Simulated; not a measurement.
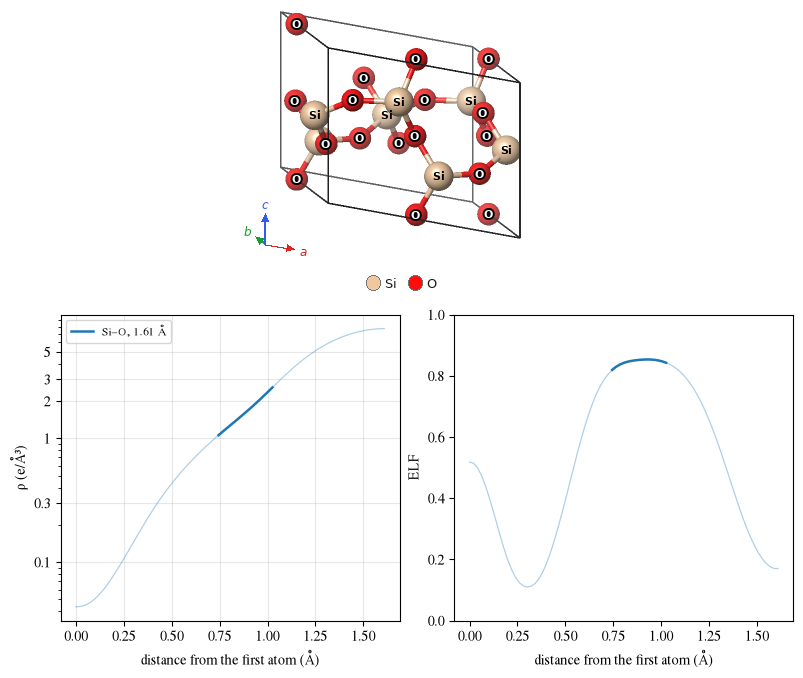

*SiO₂. Valence pseudo-density and ELF along straight lines between neighbouring atoms. Thin, pale parts lie inside the atomic spheres. The structure is drawn too.*

Space group C2; a structure from a database of computed crystals, not necessarily the ambient phase; changed on purpose from its base cell (uniaxial strain along c, a, b and atoms relaxed: +3.0 %).

Level of theory: DFT r2SCAN, scalar-relativistic, plane waves, PAW.

In a PAW calculation such maps are meaningful between the atoms, not at the nuclei.

Input

```
crystal:
  lattice:
    - [3.9486419845, 2.3026042366, 2.5835372539]
    - [-3.9486419845, 2.3026042366, 2.5835372539]
    - [0.0, -4.7317722883, 2.6946591294]
  atoms:
    - { symbol: Si, position: [0.7153375987, 0.2846624013, 0.5] }
    - { symbol: Si, position: [0.4974338739, 0.7135529803, 0.2843033879] }
    - { symbol: Si, position: [0.2864470197, 0.5025661261, 0.7156966121] }
    - { symbol: O, position: [0.3096637655, 0.6903362345, 0.5] }
    - { symbol: O, position: [0.5023972802, 0.3119750333, 0.6901280558] }
    - { symbol: O, position: [0.6880249667, 0.4976027198, 0.3098719442] }
    - { symbol: O, position: [0.0010678354, 0.3355003993, 0.6639485353] }
    - { symbol: O, position: [0.6644996007, -0.0010678354, 0.3360514647] }
    - { symbol: O, position: [0.3351280593, 0.6648719407, 0.0] }
basis:
  ecutwfc: 500
kpoints:
  mp_grid: { grid: [6, 6, 6] }
hamiltonian:
  xc: r2scan
scf:
  occupations: { method: gaussian, width: 0.02 }
output:
  forces: true
  stress: true
  eigenvalues: true
  write_density: true
  write_potential: true
  elf: true
  volumetric_format: npy
relax:
  adjacent_minimum: "off"
  f_tol: 0.008
  max_steps: 40
  cell: { stress_tol: 0.015, fix: [c, angles] }
```

Launched as:

```sh
dft run input.yaml --threads 2 --pin off --max-ram 5120MiB --backend cpu --events-out ev --progress --plain --runs-dir out
```

Below, planes, directions and counts refer to the conventional cell (a = 6.94 Å, b = 7.92 Å, c = 5.45 Å, α = 90.00°, β = 102.05°, γ = 90.00°).

The fields are those of the run's last geometry, not of the input's.

### What kind of bonding do the profiles show?

Si–O (1.61 Å): the density is about 1.3 e/Å³ at the midpoint; the ELF peaks at about 0.85 between the atoms (a short, strongly polar bond).

The r2SCAN cell relaxation behind this (9 atoms in its input) took 50 s of wall time on 2 threads of AMD EPYC 9R45 (Zen 5), with a peak memory of 0.86 GiB. The host was shared, and the program was a development build.
